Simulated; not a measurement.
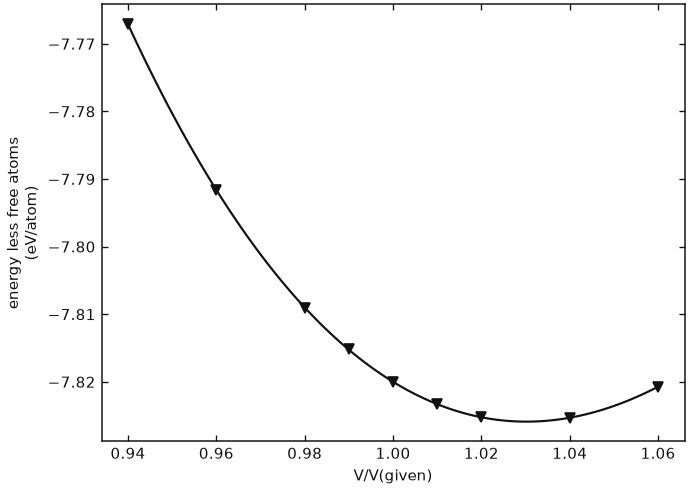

The plot gives the computed energy less free atoms against V/V(given).

Method: periodic Kohn-Sham DFT of a crystal at fixed atoms, scaled to the stated factor times the given cell; pressure positive in compression, energy less spherical unpolarised free atoms. Level: PBE.

### For which of these solids was it computed?
A. TaS₂, P-3m1 (No. 164), 19.0 Å³/atom
B. InSe, C2/m (No. 12), 26.1 Å³/atom
C. BaTiO₃, R3m (No. 160), 12.8 Å³/atom

C, BaTiO₃: energy less free atoms from −7.8253 eV/atom to −7.7671 eV/atom, V0 13.23 Å³/atom, B0 157 GPa. The others give: InSe, energy less free atoms from −3.4741 eV/atom to −3.4341 eV/atom; TaS₂, energy less free atoms from −6.9947 eV/atom to −6.8633 eV/atom.

For BaTiO₃, limits of the calculation: no spin-orbit coupling on heavy atoms; the atomic fractions, and in a volume scan the shape, are frozen while scaling, which makes layered, chain and framework solids too stiff.

For InSe, limits of the calculation: the atomic fractions, and in a volume scan the shape, are frozen while scaling, which makes layered, chain and framework solids too stiff.

For TaS₂, limits of the calculation: no spin-orbit coupling on heavy atoms; the volumes run don't bracket the minimum of the energy, so any equilibrium value is extrapolated; the atomic fractions, and in a volume scan the shape, are frozen while scaling, which makes layered, chain and framework solids too stiff.

Run times: 18 timed runs behind this (inputs of 3 to 5 atoms) took 28 s to 3.4 min of wall time each (median 2.5 min), on 1 to 2 threads of Arm Neoverse V1 or Arm Neoverse V2. Launch command of the longest: `dft run input.yaml --threads 1 --pin off --max-ram 4096MiB --backend cpu --events-out ev --progress --plain --runs-dir out`. The hosts were shared, so the times are rough. The program was a development build.
